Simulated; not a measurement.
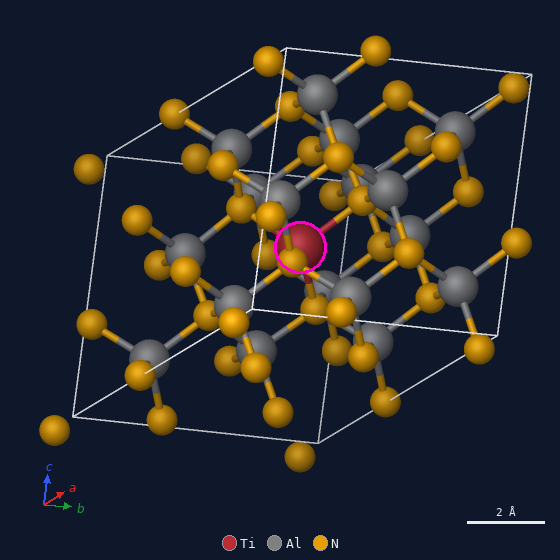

The crystal in a ball-and-stick representation, seen from a general direction. The parallelepiped is the supercell. The host is AlN, in a cell of 36 sites, and the cell is neutral. A ring marks the defect's site.

Describe the defect.

Titanium on an aluminium site (a substitutional impurity). It is bonded to four N in a tetrahedral arrangement at about 2.0 Å. Not all metal-metal contacts are counted.

Run with DFT PBE, scalar-relativistic, plane waves, PAW and these settings: a cutoff energy of 420 eV, the zone sampled with 2×2×2 points, Gaussian smearing of 0.02 eV, collinear spins.

Does the calculation give a net moment?

Yes, 1.0 μB in the cell.

The atoms were relaxed in the host's cell with DFT PBE, scalar-relativistic, plane waves, PAW.

Time and hardware: the PBE relaxation behind this (36 atoms in its input) took 17 s of wall time on 8 threads of Intel Xeon Platinum 8488C (Sapphire Rapids), with a peak memory of 1.2 GiB. The machine was shared, so the time is rough. The program was a development build.
